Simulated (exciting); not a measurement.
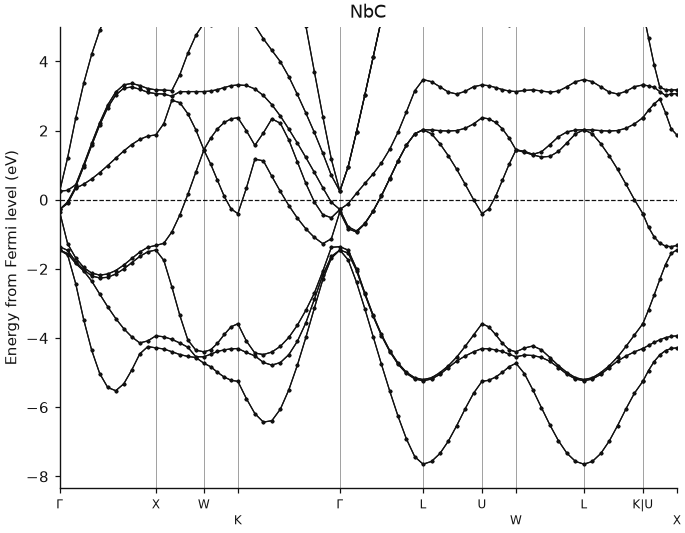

Band structure. Energies are counted from the Fermi level.

Q: What lattice type does the k path imply?

A: A face-centred cubic lattice: the path Γ–X–W–K–Γ–L–U–W–L–K|U–X runs through the special points of its Brillouin zone.

Structure: rocksalt NbC, space group Fm-3m (No. 225), 2 atoms in the primitive cell; cubic a = 4.469 Å.

exciting; PBE, all-electron LAPW+lo, shipped species files, valence relativity iora*, spin-orbit coupling, no magnetisation, 7×7×7 k mesh, Fermi-Dirac smearing of 0.05 eV.

Q: Is there a gap at the Fermi level?

A: A metal: 6 spinor bands cross the Fermi level along this path (the two partners of a degenerate pair count as two).

Q: On which lines of the path do bands cross the Fermi level?

A: Bands cross the Fermi level on Γ–X, X–W, W–K, K–Γ, Γ–L, L–U, U–W and L–K, and not on W–L and U–X.

Q: Which levels at U lie nearest to the Fermi level?

A: At U the nearest levels lie 0.40 eV below and 2.37 eV above the Fermi level.

The k mesh is thin for a metal, so its Fermi level is uncertain. Bands are joined in order of energy, so crossings between the computed points show as kinks or gaps.

Run time: the PBE band structure with spin-orbit coupling behind this (2 atoms in its input) took 3.3 min of wall time on one thread of Arm Neoverse V2. Launch command: `OMP_NUM_THREADS=1 exciting_smp`. The host was shared with other jobs, which can slow a run.
